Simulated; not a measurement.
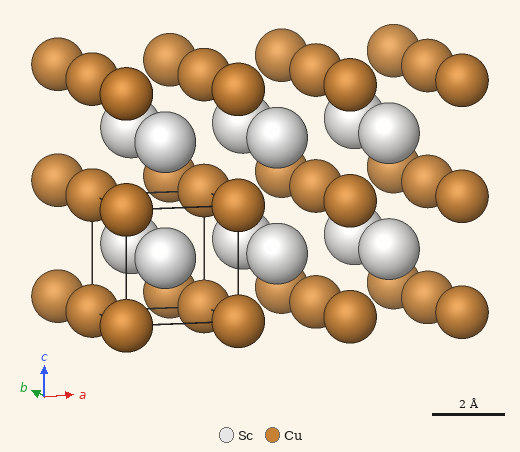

This is a symmetric starting cell of ScCu. Style: spheres-only. Shown: the cell of the calculation, repeated 3 × 2 × 2 with one cell outlined, slightly off an axis.

Theory: DFT PBEsol, scalar-relativistic, plane waves, PAW. Set-up: plane-wave cutoff 420 eV; k-point mesh 12 × 12 × 12; occupations gaussian; smearing width 0.1 eV; no spin polarisation.

Change: The cell is strained by −6.7 % along [1 −1 1] and −0.7 % across it (volume −8.1 %), the atoms keeping their fractional coordinates. No relaxation follows. The starting cell wasn't computed here and needn't be at equilibrium, so the pressure needn't be due to the change alone.

Predict the response.

Answer. Some distances before and after: Cu–Sc 2.820 → 2.630 to 2.781 Å. The space group (tolerance 0.01 Å) goes from Pm-3m (No. 221) to R-3m (No. 166). The pressure is 4.7 GPa (not all of it need come from the change, since the unchanged cell can be under pressure at this level too). The principal stresses (compression positive) are 10.4 GPa along [1 −1 1] and 1.8 GPa across it. All forces vanish by symmetry.

Drawn alike, the variant:

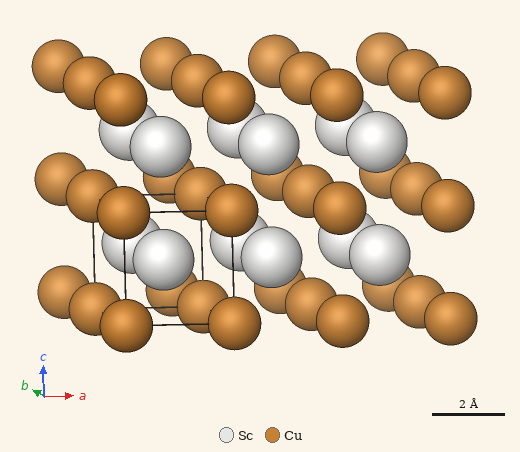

Time and hardware: the PBEsol single point behind this (2 atoms in its input) needed 16 s of wall time on one thread (processor not recorded). Launch command: `dft run input.yaml --threads 1 --pin off --max-ram 1331MiB --backend cpu --events-out ev --progress --plain --runs-dir out`. The program was a development build.
